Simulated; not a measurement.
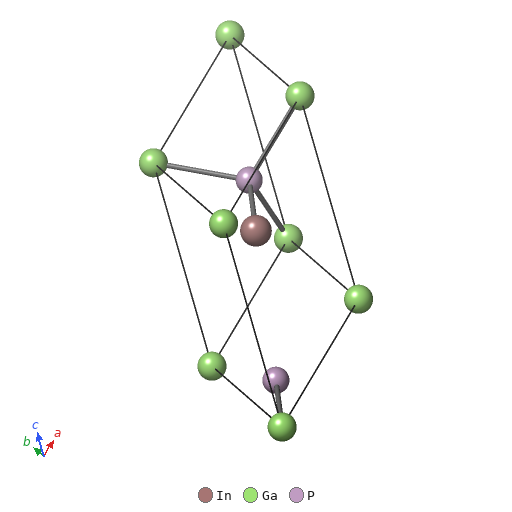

System: InGaP₂, space group R3m (No. 160). The picture shows the cell.

The given structure:
```yaml
crystal:
  lattice:
    - [1.99947, 1.15440, 6.56143]
    - [-1.99947, 1.15440, 6.56143]
    - [0.00000, -2.30879, 6.56143]
  atoms:
    - { symbol: In, position: [0.50072, 0.50072, 0.50072] }
    - { symbol: Ga, position: [0.00006, 0.00006, 0.00006] }
    - { symbol: P, position: [0.11936, 0.11936, 0.11936] }
    - { symbol: P, position: [0.62986, 0.62986, 0.62986] }
```

Calculation: harmonic phonon frequencies at the irreducible points of a q mesh with atoms at rest in the given cell, q in fractions of the reciprocal cell vectors, no long-range term at q = 0, imaginary frequencies are negative, the first points where there are many; plane waves with PAW datasets. Level: PBEsol, no spin polarisation.

- wave cutoff: 420 eV
- k mesh: 12×12×12
- occupations: fixed
- pressure: 0 GPa
- phonon method: linear response
- q mesh: 3×3×3

What does the calculation give for the phonon frequencies at several wave vectors (in fractions of the reciprocal vectors of the given cell)?

No frequency is imaginary, so the structure is stable to these displacements at the wave vectors computed. The highest mode among the wave vectors computed lies at 372.4 cm⁻¹, at (0.33 0.33 0.33) (at the zone centre itself the field of polar modes is left out).

```json
{"at": "(0 0 0)", "frequency (cm⁻¹)": "0.0"}
{"at": "(0 0 0)", "frequency (cm⁻¹)": "0.0"}
{"at": "(0 0 0)", "frequency (cm⁻¹)": "0.0"}
{"at": "(0 0 0)", "frequency (cm⁻¹)": "62.5"}
{"at": "(0 0 0)", "frequency (cm⁻¹)": "62.5"}
{"at": "(0 0 0)", "frequency (cm⁻¹)": "194.4"}
{"at": "(0 0 0)", "frequency (cm⁻¹)": "314.3"}
{"at": "(0 0 0)", "frequency (cm⁻¹)": "314.3"}
{"at": "(0 0 0)", "frequency (cm⁻¹)": "323.4"}
{"at": "(0 0 0)", "frequency (cm⁻¹)": "324.9"}
{"at": "(0 0 0)", "frequency (cm⁻¹)": "324.9"}
{"at": "(0 0 0)", "frequency (cm⁻¹)": "352.0"}
{"at": "(0 0 0.33)", "frequency (cm⁻¹)": "58.6"}
{"at": "(0 0 0.33)", "frequency (cm⁻¹)": "78.3"}
{"at": "(0 0 0.33)", "frequency (cm⁻¹)": "90.5"}
{"at": "(0 0 0.33)", "frequency (cm⁻¹)": "107.2"}
{"at": "(0 0 0.33)", "frequency (cm⁻¹)": "150.7"}
{"at": "(0 0 0.33)", "frequency (cm⁻¹)": "183.1"}
{"at": "(0 0 0.33)", "frequency (cm⁻¹)": "306.1"}
{"at": "(0 0 0.33)", "frequency (cm⁻¹)": "307.8"}
{"at": "(0 0 0.33)", "frequency (cm⁻¹)": "323.7"}
{"at": "(0 0 0.33)", "frequency (cm⁻¹)": "333.3"}
{"at": "(0 0 0.33)", "frequency (cm⁻¹)": "355.6"}
{"at": "(0 0 0.33)", "frequency (cm⁻¹)": "362.4"}
{"at": "(0 0.33 0.33)", "frequency (cm⁻¹)": "51.3"}
{"at": "(0 0.33 0.33)", "frequency (cm⁻¹)": "57.8"}
{"at": "(0 0.33 0.33)", "frequency (cm⁻¹)": "87.4"}
{"at": "(0 0.33 0.33)", "frequency (cm⁻¹)": "94.9"}
{"at": "(0 0.33 0.33)", "frequency (cm⁻¹)": "167.4"}
{"at": "(0 0.33 0.33)", "frequency (cm⁻¹)": "191.8"}
{"at": "(0 0.33 0.33)", "frequency (cm⁻¹)": "308.1"}
{"at": "(0 0.33 0.33)", "frequency (cm⁻¹)": "309.8"}
{"at": "(0 0.33 0.33)", "frequency (cm⁻¹)": "327.2"}
{"at": "(0 0.33 0.33)", "frequency (cm⁻¹)": "334.1"}
{"at": "(0 0.33 0.33)", "frequency (cm⁻¹)": "347.1"}
{"at": "(0 0.33 0.33)", "frequency (cm⁻¹)": "359.3"}
{"at": "(0 0.33 -0.33)", "frequency (cm⁻¹)": "75.3"}
{"at": "(0 0.33 -0.33)", "frequency (cm⁻¹)": "85.7"}
{"at": "(0 0.33 -0.33)", "frequency (cm⁻¹)": "98.6"}
{"at": "(0 0.33 -0.33)", "frequency (cm⁻¹)": "126.5"}
{"at": "(0 0.33 -0.33)", "frequency (cm⁻¹)": "177.9"}
{"at": "(0 0.33 -0.33)", "frequency (cm⁻¹)": "184.6"}
{"at": "(0 0.33 -0.33)", "frequency (cm⁻¹)": "291.1"}
{"at": "(0 0.33 -0.33)", "frequency (cm⁻¹)": "310.8"}
{"at": "(0 0.33 -0.33)", "frequency (cm⁻¹)": "326.0"}
{"at": "(0 0.33 -0.33)", "frequency (cm⁻¹)": "337.1"}
{"at": "(0 0.33 -0.33)", "frequency (cm⁻¹)": "355.4"}
{"at": "(0 0.33 -0.33)", "frequency (cm⁻¹)": "365.1"}
{"at": "(0.33 0.33 0.33)", "frequency (cm⁻¹)": "39.3"}
{"at": "(0.33 0.33 0.33)", "frequency (cm⁻¹)": "39.3"}
{"at": "(0.33 0.33 0.33)", "frequency (cm⁻¹)": "60.4"}
{"at": "(0.33 0.33 0.33)", "frequency (cm⁻¹)": "60.4"}
{"at": "(0.33 0.33 0.33)", "frequency (cm⁻¹)": "93.1"}
{"at": "(0.33 0.33 0.33)", "frequency (cm⁻¹)": "169.1"}
{"at": "(0.33 0.33 0.33)", "frequency (cm⁻¹)": "314.1"}
{"at": "(0.33 0.33 0.33)", "frequency (cm⁻¹)": "314.1"}
{"at": "(0.33 0.33 0.33)", "frequency (cm⁻¹)": "324.5"}
{"at": "(0.33 0.33 0.33)", "frequency (cm⁻¹)": "324.5"}
{"at": "(0.33 0.33 0.33)", "frequency (cm⁻¹)": "338.1"}
{"at": "(0.33 0.33 0.33)", "frequency (cm⁻¹)": "372.4"}
```
(the first 60 of 72 rows)

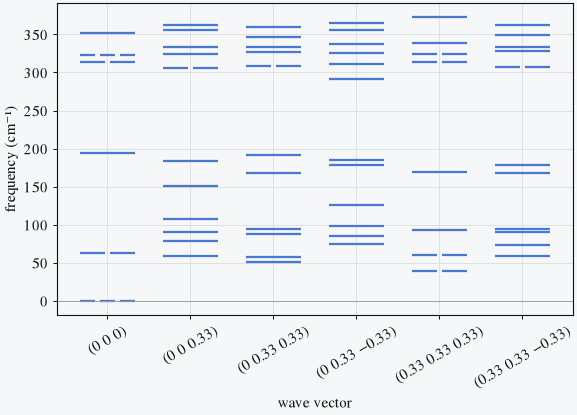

Imaginary frequencies are drawn as negative.

Limits of the calculation: a crossing between the sampled k points may be missed; response not fully shown to be converged on the k mesh; phonon interpolation lacks quadrupole term.

The PBEsol phonon run behind this needed 38 min of wall time on 4 threads of Intel Xeon 6975P-C (Granite Rapids), with a peak memory of 7.6 GiB. The command was `dft run input.yaml --threads 4 --pin off --max-ram 12288MiB --backend cpu --events-out ev --progress --plain --runs-dir out`. The host was shared with other jobs. The program was a development build.
